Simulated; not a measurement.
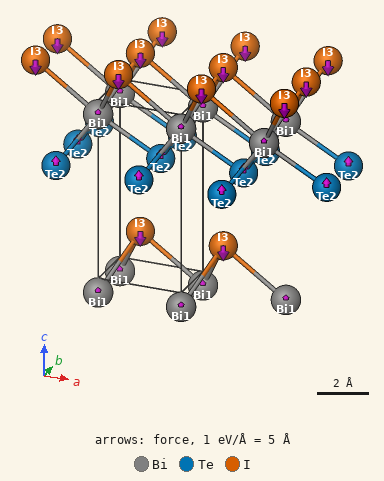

Starting geometry of solid BiTeI (built on the database structure type) with the computed forces as purple arrows. A ball-and-stick model of the cell of the calculation, repeated 2 × 1 × 1 with one cell outlined, seen slightly off an axis.

Level of theory: DFT, PBEsol, plane waves, PAW. Set-up: plane-wave cutoff 420 eV; k-point mesh 6 × 6 × 4; occupations fermi dirac; smearing width 0.03 eV; no spin polarisation; cell and atoms relaxed; force threshold 0.01 eV/Å; at most 120 steps.

Q: Is this structure relaxed? If not, where do the atoms go?

A: It isn't relaxed: the largest force vector, on I3, is 0.13 eV/Å. Measured relative to the changing cell, the final displacements run against the starting forces (cosine between the two patterns −0.94). The largest moves relative to the cell, 0.097 Å, are those of Te2 and I3. I3 goes along +c. By element the largest moves are I 0.097 Å, Te 0.096 Å, Bi 0.001 Å. The drawn cell changes as follows: a = b 4.396 → 4.337 Å (−1.3 %), c 7.223 → 6.854 Å (−5.1 %); the volume changes by −7.6 %. Near-neighbour distances that change, for instance: Bi1–I3 3.289 → 3.258 Å, Bi1–Te2 3.051 → 3.028 Å. The space group stays P3m1 (No. 156). The energy falls by 9.7 meV per atom in 4 accepted moves (5 points after the start). Largest force component: 0.13 eV/Å at the start, 0.0028 eV/Å at the end. Pressure: −1.21 GPa at the start and 0.00 GPa at the end. At 1 point the geometry stayed and the basis and grid were re-selected for the new cell (energy shift of 0.4 meV per atom at most each time). The run took 14 s on 2 threads of AMD EPYC 7R13 Processor (Zen 3), with other jobs on the host, peak memory 0.56 GiB.
